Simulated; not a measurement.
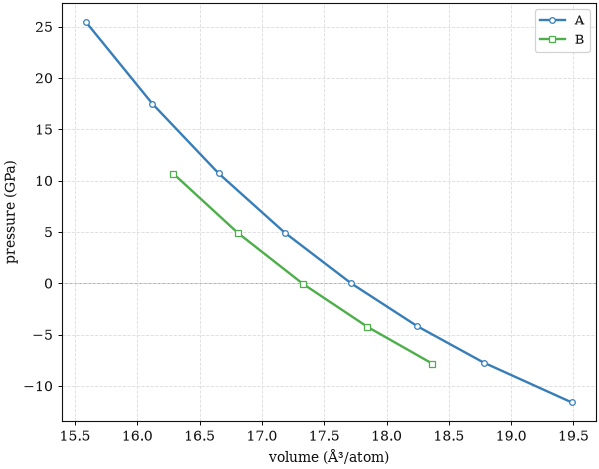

The picture above shows the pressure against volume, with one curve for each functional, for ScPt (space group Pm-3m). The labels are replaced by letters. In alphabetical order the cases are: PBEsol; r2SCAN.

Calculation: third-order Birch-Murnaghan fit to density functional energies at scaled volumes of the given relaxed cell, shape and atoms relaxed at each volume (as far as symmetry leaves them free); energies count from the fitted minimum; plane waves with PAW datasets, Γ-centred k mesh. All runs: no spin polarisation.

k mesh 14×14×14; occupations Gaussian; smearing width 0.1 eV.

### Which letter stands for which functional?

A: r2SCAN; B: PBEsol.

Run times: 13 of the runs behind this took 3.6 to 38 s of wall time each (median 7.1 s), on one thread of various Arm Neoverse and Intel Xeon processors. Shared hosts; development build.
